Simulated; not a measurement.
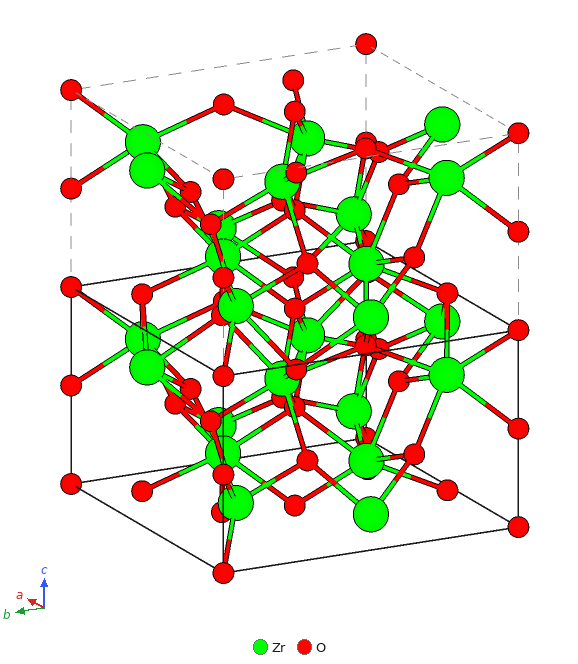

Drawn in the ball-and-stick manner and seen from a general direction. The picture spans 1×1×2 cells, one conventional unit cell being drawn with solid lines. Cell: a = 8.081 Å, b = 8.081 Å, c = 5.029 Å, α = 90.00°, β = 90.00°, γ = 90.00°.

What can be read from this drawing?

- Formula: ZrO$_{2}$.
- Its lattice is primitive tetragonal, its space group P4/n (No. 85).
- With Z = 10, the cell contains 10 Zr, 20 O.
- Numbers of contacts at bonding distance: Zr 7 to 8 (mean 7.2) and O 3 to 4 (mean 3.6). Not all metal-metal contacts are counted.

The model was built from a structure listed in the Materials Project. Earlier steps of the study may have refined or changed the cell and positions. The program was used for an electronic-structure calculation on it.

Timing: the PBE band structure behind this (30 atoms in its input) took 14 s of wall time on one NVIDIA H100 GPU, with 4 threads of AMD EPYC 7R13 (Zen 3). The host was shared, and the program was a development build.
